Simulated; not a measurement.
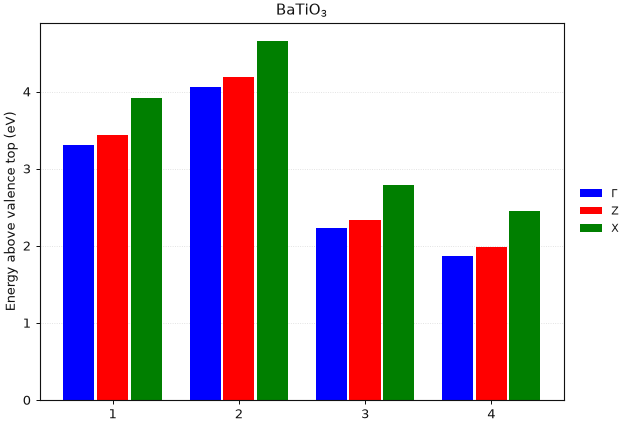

Lowest conduction level at each named k point, counted from the valence-band top at A, by several methods on one cell of BaTiO₃, space group P4mm (No. 99), 5 atoms in the cell, relaxed with r2SCAN; a = 3.972 Å, c = 4.113 Å (tetragonal axes). All runs are without spin-orbit coupling and carry no moments. The names follow the standardised cell of this lattice; in reduced coordinates of the cell that was run, Z is (0, 0, 0.5), X is (0, 0.5, 0) and A is (0.5, 0.5, 0.5).

Question: Which column is which method? They are HSE06, PBE0, r2SCAN and PBE.

Answer: 1 is HSE06; 2 is PBE0; 3 is r2SCAN; 4 is PBE.

| method | program | Γ (eV) | Z (eV) | X (eV) |
| --- | --- | --- | --- | --- |
| PBE | unnamed code | 1.87 | 1.98 | 2.45 |
| r2SCAN | unnamed code | 2.23 | 2.33 | 2.79 |
| HSE06 | unnamed code | 3.31 | 3.44 | 3.91 |
| PBE0 | unnamed code | 4.06 | 4.19 | 4.66 |

Question: Does HSE06 shift these levels rigidly from PBE?

Answer: The shifts are +1.44 eV at Γ, +1.46 eV at Z and +1.46 eV at X, and at points that aren't plotted +1.61 eV (R), +1.62 eV (M) and +1.70 eV (A): over the named points that both runs hold, a spread of 0.26 eV on a mean of 1.55 eV, so one shift describes them only roughly.

Settings. PBE: built-in PAW set, 6×6×6 k mesh, 420 eV cutoff, Fermi-Dirac smearing of 0.02 eV. r2SCAN: built-in PAW set, 6×6×6 k mesh, 500 eV cutoff, fixed occupations. HSE06: built-in PAW set, 4×4×4 k mesh, 420 eV cutoff, fixed occupations. PBE0: built-in PAW set, 4×4×4 k mesh, 420 eV cutoff, fixed occupations.

The cell comes from a database of computed structures, and whether it is the stable form of this composition wasn't checked. r2SCAN, HSE06 and PBE0: the PAW data sets were made with another functional. LDA, GGA and most meta-GGA functionals understate gaps. HSE06 and PBE0: the k mesh is thin for exact exchange. The names follow the standardised cell of this lattice; in reduced coordinates of the cell that was run, R is (0, 0.5, 0.5), M is (0.5, 0.5, 0) and A is (0.5, 0.5, 0.5).

Wall time of the runs with 5 atoms in the input: PBE single point, 3.1 s on 2 threads; r2SCAN single point, 6.8 s on 2 threads; HSE06 single point, 19 s on one NVIDIA H100 GPU, with 2 threads; PBE0 single point, 80 s on 4 threads. They ran on 2 to 4 threads of AMD EPYC (Zen 3) or AMD EPYC 7R13 (Zen 3), plus one NVIDIA H100 GPU for one of the runs. Launch command of the longest: `dft run input.yaml --threads 4 --pin off --max-ram 6451MiB --backend cpu --events-out ev --progress --plain --runs-dir out`. This isn't a like-for-like benchmark. The hosts were shared, and the program was a development build.
